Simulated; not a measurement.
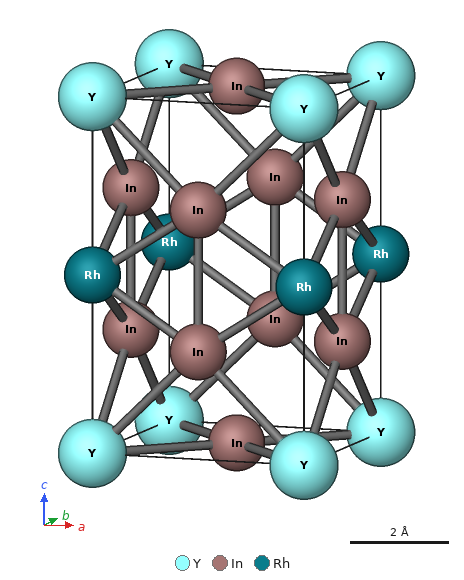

We look at a ball-and-stick model of the crystal slightly off an axis. Lines trace the edges of the conventional unit cell.

Size of the cell: a = 4.64 Å, b = 4.64 Å, c = 7.44 Å, α = 90.00°, β = 90.00°, γ = 90.00°.

Pairs joined by sticks: In–In up to 3.15 Å, In–Rh up to 3.08 Å, In–Y up to 3.61 Å (cut-off distances).

What ratio of elements does the structure have?

Answer. YIn$_{5}$Rh. The cell holds 1 Y, 5 In, 1 Rh, counting shared atoms by their share.

What is the Hermann-Mauguin symbol of the space group?

Answer. P4/mmm (No. 123), with Y on 1a, In on 4i, In on 1c and Rh on 1b.

What extended units do the bonds make?

Answer. The bonds build a three-dimensional framework.

Its origin is a structure listed in the Materials Project. Earlier steps of the study, as a rule a relaxation of our own, may have changed the cell and positions, so they can lie some per cent off the listed ones. It went into a calculation with the program.

Time and hardware: the PBEsol single point behind this (7 atoms in its input) needed 7.7 s of wall time on 2 threads of AMD EPYC 9R45 (Zen 5), with a peak memory of 0.76 GiB. The host was shared, and the program was a development build.
